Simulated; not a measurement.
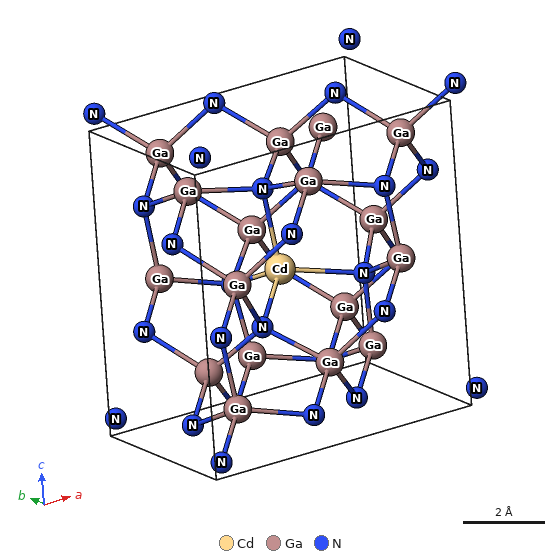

Structure drawing (ball-and-stick), viewed slightly off an axis. The parallelepiped is the supercell. The host is GaN, in a cell of 36 sites, and the cell is neutral.

**Where does the cell differ from the host, and how?**

Cadmium on a gallium site (a substitutional impurity). It is bonded to four N in a tetrahedral arrangement at about 2.1 Å.

Computational set-up: DFT PBEsol, scalar-relativistic, plane waves, PAW, E_cut = 420 eV, a 2×2×2 sampling of the Brillouin zone, Gaussian smearing of 0.02 eV, collinear spins.

**Does the defect carry a magnetic moment?**

Yes, 1.0 μB in the cell.

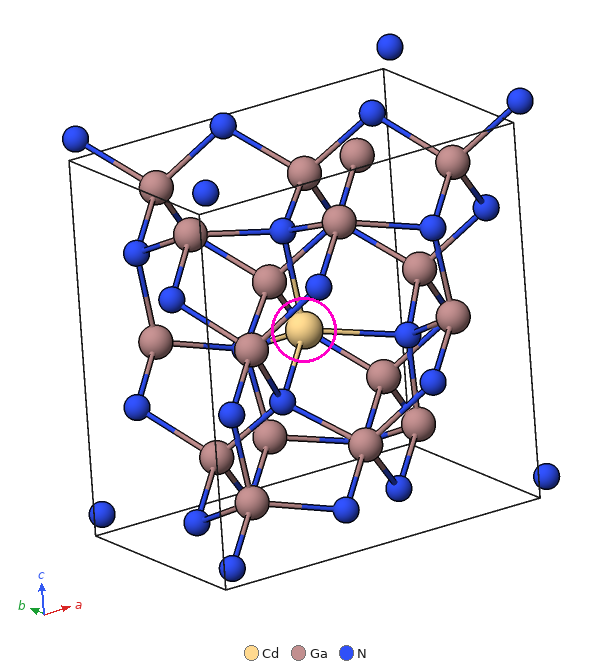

The same cell with a ring at the defect's site.

The atoms were relaxed in the host's cell with DFT PBEsol, scalar-relativistic, plane waves, PAW.

The PBEsol relaxation behind this (36 atoms in its input) took 66 s of wall time on 8 threads of Arm Neoverse V1, with a peak memory of 1.9 GiB. The machine was shared with other jobs. The program was a development build.
